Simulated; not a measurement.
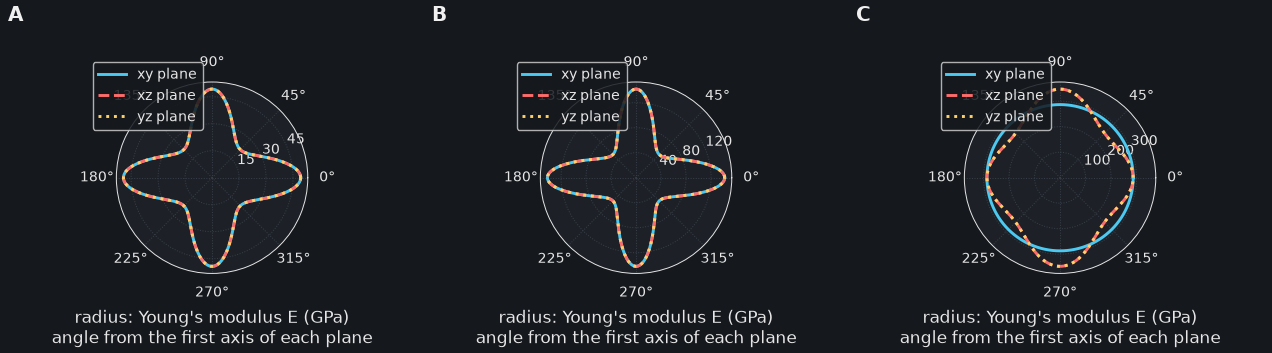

Each panel shows the Young's modulus as a function of direction in the xy, xz and yz planes for one of these solids: AgBr, Fm-3m (No. 225), 23.6 Å³/atom; GaN, P6_3mc (No. 186), 11.3 Å³/atom; SnTe, Fm-3m (No. 225), 31.3 Å³/atom.

Method: plane-wave DFT, no spin polarisation; elastic constants in Voigt order on the axes of the given cell. Level: PBE.

**Which panel belongs to which solid?**

A is AgBr (E along x, y, z: 49.3, 49.3, 49.3 GPa); B is SnTe (E along x, y, z: 142, 142, 142 GPa); C is GaN (E along x, y, z: 287, 287, 348 GPa).

For GaN, limits of the calculation: cell stressed by over 3 GPa.

Timing: 3 timed runs behind this (PBE elastic-constant) took 4.1 s to 2.4 min of wall time each, on 2 threads of various Intel Xeon processors. Shared hosts; development build.
